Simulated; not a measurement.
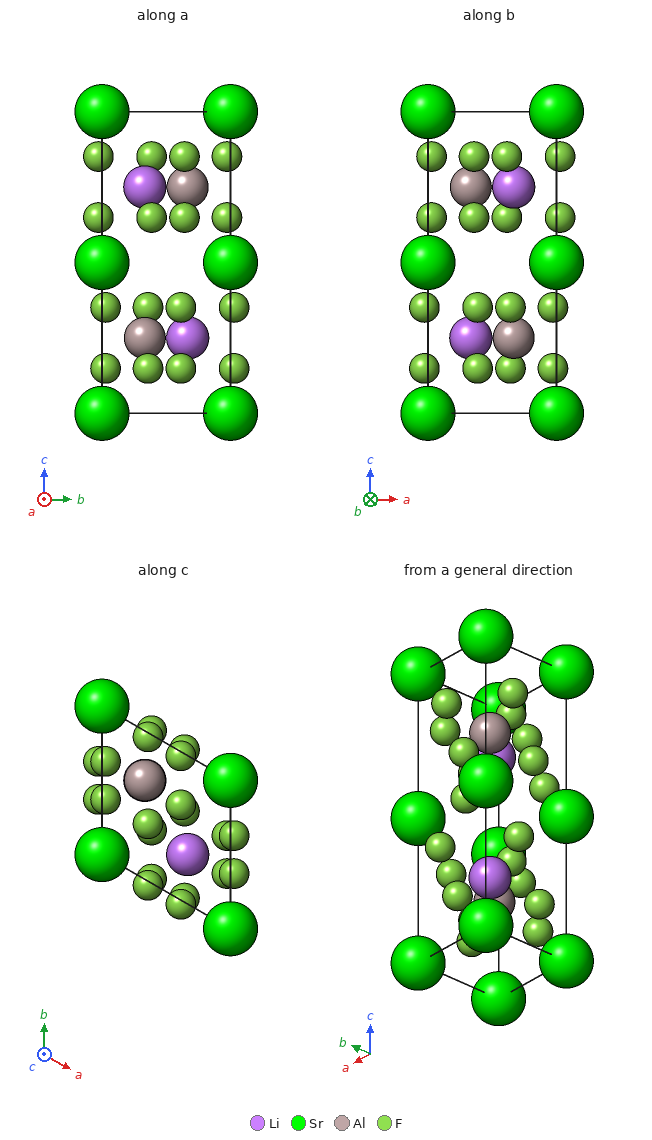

Drawn in the spheres-only manner and seen along the a axis, along the b axis, along the c axis and from a general direction. The wireframe shows the conventional unit cell.

Unit-cell dimensions: a = 5.04 Å, b = 5.04 Å, c = 10.25 Å, α = 90.00°, β = 90.00°, γ = 120.00°.

> Work out the formula from the picture.

SrLiAlF$_{6}$. The cell holds 2 Sr, 2 Li, 2 Al, 12 F, counting shared atoms by their share.

> Which of the 230 space groups is it?

P-31c (No. 163), with Li on 2c, Sr on 2b, Al on 2d and F on 12i.

The cell started as a structure listed in the Materials Project. Earlier steps of the study may have refined or changed the cell and positions. An electronic-structure calculation with the program was run on it.

At this level of theory the cell isn't at rest (compressed, at 5 GPa), so its distances can differ from those at equilibrium, the more so the softer the solid.

The run behind this (18 atoms in its input) took 17 s of wall time on one thread of Arm Neoverse V2. Command: `dft run input.yaml --threads 1 --pin off --max-ram 2560MiB --backend cpu --events-out ev --progress --plain --runs-dir out`. The host was shared, and the program was a development build.
